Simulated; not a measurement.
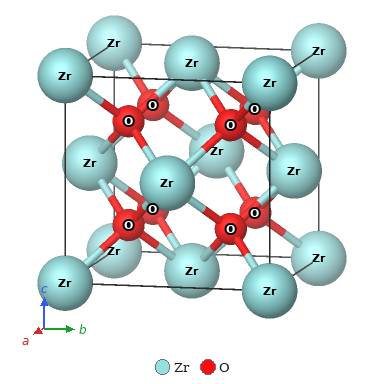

System: ZrO₂, space group Fm-3m (No. 225). The picture shows the conventional cell.

Input file:
```
crystal:
  lattice:
    - [0.0, 2.554356756, 2.554356756]
    - [2.554356756, 0.0, 2.554356756]
    - [2.554356756, 2.554356756, 0.0]
  atoms:
    - { symbol: Zr, position: [0.0, 0.0, 0.0] }
    - { symbol: O, position: [0.25, 0.25, 0.25] }
    - { symbol: O, position: [0.75, 0.75, 0.75] }
basis:
  ecutwfc: 420
kpoints:
  mp_grid: { grid: [8, 8, 8] }
hamiltonian:
  xc: pbe
scf:
  occupations: { method: fixed }
output:
  eigenvalues: true
phonons:
  method: dfpt
  dielectric: true
  rigid_motions: translations
  eigenvectors: true
```

Command:
```bash
dft run input.yaml --threads 1 --pin off --max-ram 3072MiB --backend cpu --events-out ev --progress --plain --runs-dir out
```

How it was computed, with an electronic-structure code: optical phonons of an insulator on the approach to the zone centre along x, y and z with the field of polar modes, imaginary frequencies are negative; plane waves with PAW datasets. Level: PBE, no spin polarisation.

- wave cutoff: 420 eV
- k mesh: 8×8×8
- occupations: fixed
- pressure: 1 GPa

Predict the polar optical modes, transverse and longitudinal, approaching the zone centre along x.

The transverse (TO, twofold) lines lie at 224.4 and the longitudinal (LO) ones at 636.2 cm⁻¹, the same along x, y and z by the cubic symmetry.

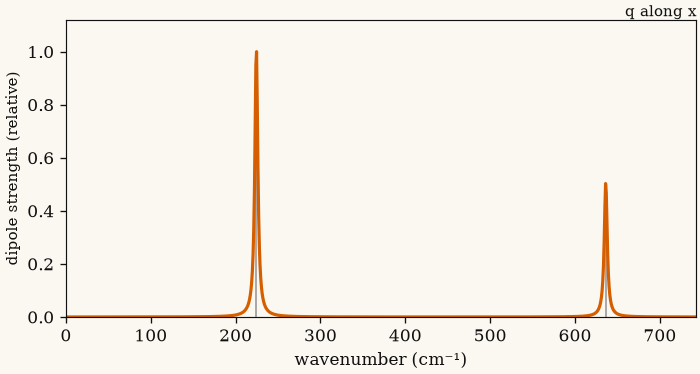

Lines are broadened by Lorentzians of 4.2 cm⁻¹ full width; the spectrum is scaled to its strongest line.

Cost: the PBE phonon run behind this took 31 s (wall time) on one thread of Arm Neoverse V1, with a peak memory of 0.5 GiB. The host was shared, and the program was a development build.
